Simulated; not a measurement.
The structure in question:

```
Ag Sb
1.0
     2.99000    0.00000    0.00000
     0.00000    4.82000    0.00000
     0.00000    0.00000    5.22500
Ag Sb
3 1
Direct
  0.50000 0.00000 0.50635
  0.00000 0.50000 0.34259
  0.50000 0.50000 0.81804
  0.00000 0.00000 0.01302
```

Q: What would a drawing of this structure show?

A: Formula: Ag₃Sb. Space group: Pmm2 (No. 25). Lattice: primitive orthorhombic. Content of the cell: 3 Ag, 1 Sb (Z = 1). Each Sb has ten Ag and two Sb in an anticuboctahedral arrangement (2.96 to 3.04 Å to Ag, 2.99 Å to Sb). Ag takes three kinds of site: 1c with eight Ag and four Sb in an anticuboctahedral arrangement (2.91 to 2.99 Å to Ag, 2.98 to 3.04 Å to Sb); 1b with ten Ag and two Sb in a distorted anticuboctahedral arrangement (2.90 to 3.12 Å to Ag, 2.96 Å to Sb); 1d with eight Ag and four Sb in a distorted anticuboctahedral arrangement (2.90 to 3.12 Å to Ag, 3.01 Å to Sb). The bonds build a three-dimensional framework.

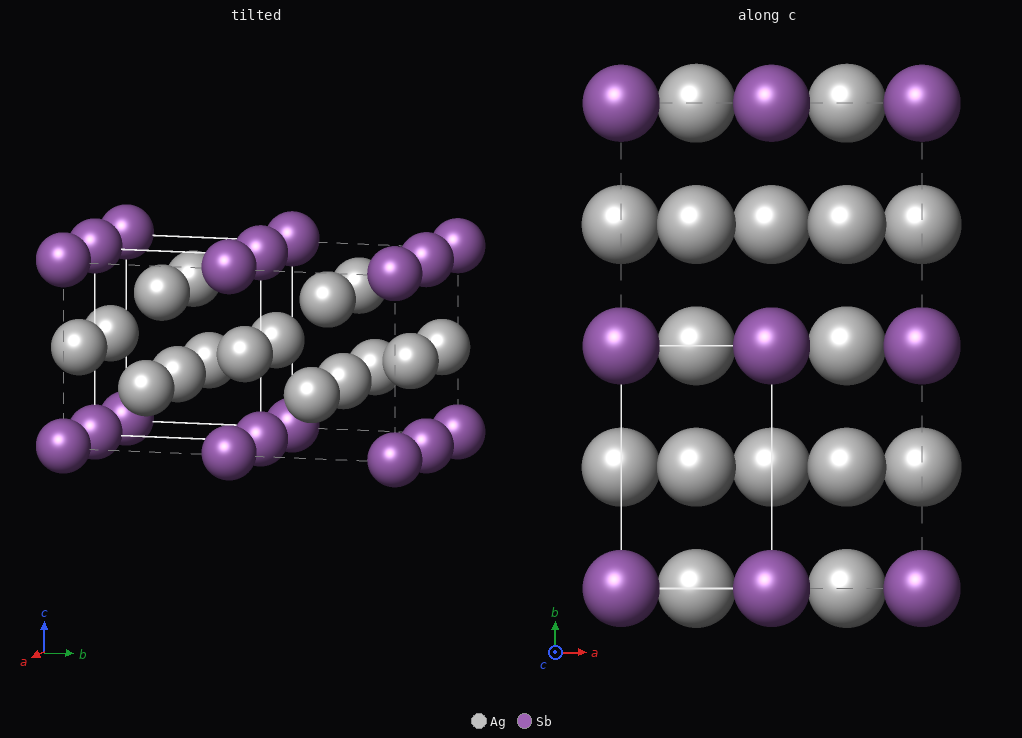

An orthographic spheres-only view of the structure, slightly off an axis and along the c axis. The picture spans 2×2×1 cells, one conventional unit cell being drawn with solid lines. Colours: silver light grey, antimony purple.

The model was built from a structure as deposited in the Crystallography Open Database. The atoms were relaxed in a fixed cell with the program, DFT PBEsol, scalar-relativistic, plane waves, PAW.

The PBEsol relaxation behind this (4 atoms in its input) took 8.4 min on one thread of Arm Neoverse N1, with a peak memory of 0.77 GiB. Launch command: `dft run input.yaml --threads 1 --pin off --max-ram 2560MiB --backend cpu --events-out ev --progress --plain --runs-dir out`. The host was shared, so the time is rough. The program was a development build.
